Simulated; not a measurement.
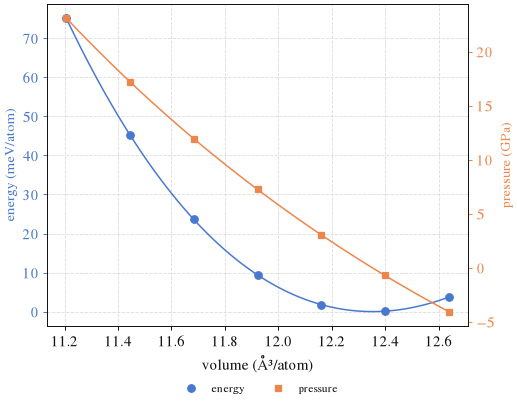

Energy and pressure against volume for SnO₂, space group P4_2/mnm (No. 136).

A third-order Birch–Murnaghan fit gives V0 = 12.35 Å³/atom, B0 = 188 GPa and B′ = 4.8. The energy is 75.12 meV/atom at volume 11.21 Å³/atom and 3.69 meV/atom at 12.64 Å³/atom; the lowest computed point is at volume 12.40 Å³/atom (0.11 meV/atom). The pressure falls from 23.09 GPa at volume 11.21 Å³/atom to −4.05 GPa at 12.64 Å³/atom, and changes sign near 12.35 Å³/atom.

Computed with an electronic-structure code: plane-wave DFT, no spin polarisation; energies at scaled volumes of the given cell, shape and fractions fixed, counted from the fit's minimum, third-order Birch-Murnaghan fit. Level: RPBE with D4.

```csv
setting,value
k mesh,6×6×8
occupations,Fermi–Dirac
smearing width,0.05 eV
potentials,built-in PAW
wave cutoff,420 eV
density cutoff,1680 eV
```

The given structure:
```
Sn O
1.0
     4.73800    0.00000    0.00000
     0.00000    4.73800    0.00000
     0.00000    0.00000    3.18650
Sn O
2 4
Direct
  0.50000 0.50000 0.50000
  0.00000 0.00000 0.00000
  0.80710 0.19290 0.50000
  0.69290 0.69290 0.00000
  0.19290 0.80710 0.50000
  0.30710 0.30710 0.00000
```

Limits of the calculation: the functional was run on potentials made for another functional; the atomic fractions, and in a volume scan the shape, are frozen while scaling, which makes layered, chain and framework solids too stiff.

Cost: the RPBE+D4 equation of state behind this (6 atoms in its input) took 8.2 s of wall time on 2 threads of AMD EPYC 9R45 (Zen 5). The host was shared, and the program was a development build.
